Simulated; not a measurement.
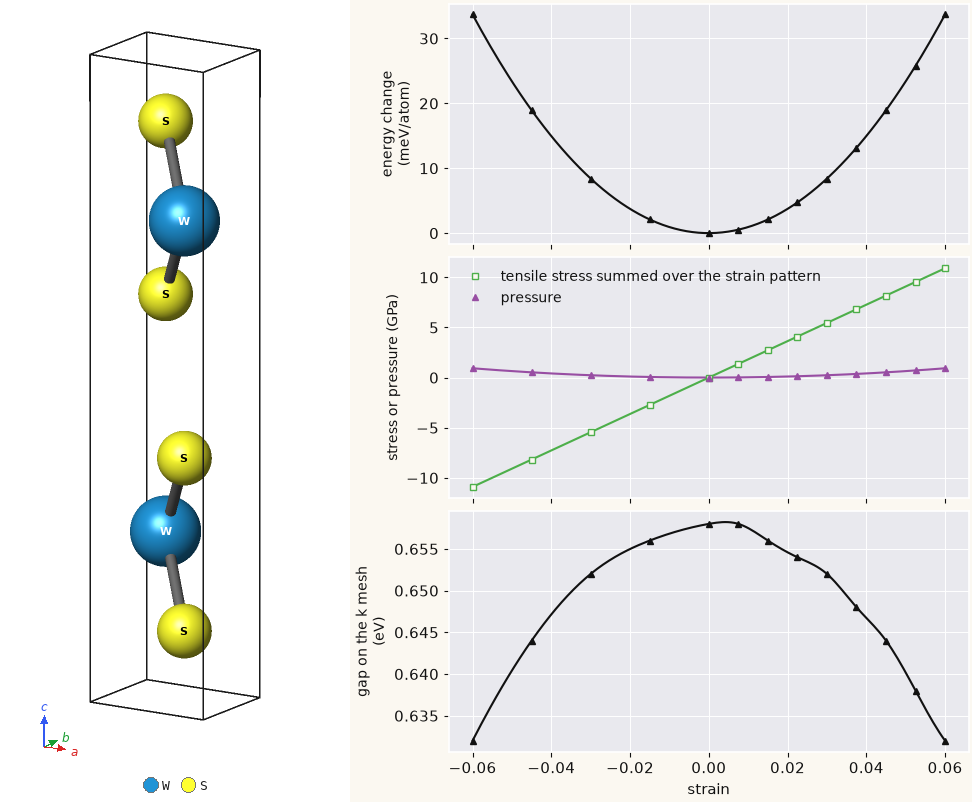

Energy change, tensile stress summed over the strain pattern, pressure and gap on the k mesh against strain for WS₂, space group P6_3/mmc (No. 194). The cell is drawn beside the plot.

The points at strain −0.045, −0.015, 0.03 and 0.06 follow from computed ones by symmetry.

The energy rises on both sides of the starting structure, which is therefore the lowest of these points. The energy change is 33.70 meV/atom at strain −0.0600 and 33.70 meV/atom at 0.0600; the lowest computed point is at strain 0.0000 (0.00 meV/atom). The tensile stress summed over the strain pattern rises from −10.9 GPa at strain −0.0600 to 10.9 GPa at 0.0600, and changes sign near 0.000. The pressure goes from 0.930 GPa at strain −0.0600 to 0.930 GPa at 0.0600, not monotonically, with a low of 0.003 GPa at 0.0000. The gap on the k mesh stays open and runs from 0.632 eV at strain −0.0600 to 0.632 eV at 0.0600, with its largest value, 0.658 eV, at 0.0000.

Calculation: homogeneous strain of a crystal along one Voigt pattern with engineering shear, fractional coordinates fixed, by plane-wave density functional theory with PAW datasets, free energies less that of the undisturbed cell, pressure positive in compression; scalar-relativistic. Level: PBEsol with D3(BJ), no spin polarisation.

- wave cutoff: 420 eV
- k mesh: 12×12×4
- occupations: Gaussian
- smearing width: 0.05 eV
- k shift: (0, 0, 0) (mesh steps)
- start: relaxed
- strain pattern: (0, 0, 0, 1, 0, 0) (xx yy zz yz xz xy with engineering shear)

Structure:
```yaml
crystal:
  lattice:
    - [3.11473, 0.00000, 0.00000]
    - [-1.55736, 2.69743, 0.00000]
    - [0.00000, 0.00000, 11.77225]
  atoms:
    - { symbol: W, position: [0.33333, 0.66667, 0.25000] }
    - { symbol: W, position: [0.66667, 0.33333, 0.75000] }
    - { symbol: S, position: [0.33333, 0.66667, 0.61645] }
    - { symbol: S, position: [0.66667, 0.33333, 0.11645] }
    - { symbol: S, position: [0.33333, 0.66667, 0.88355] }
    - { symbol: S, position: [0.66667, 0.33333, 0.38355] }
```

Time and hardware: 9 of the runs behind this (PBEsol+D3(BJ) single point; inputs of 6 atoms) took 11 to 26 s of wall time each (median 24 s), on one thread of Intel Xeon Platinum 8259CL (Skylake/Cascade Lake). Launch command: `dft run input.yaml --threads 1 --pin off --max-ram 2560MiB --backend cpu --events-out ev --progress --plain --runs-dir out`. The hosts were shared, and the program was a development build.
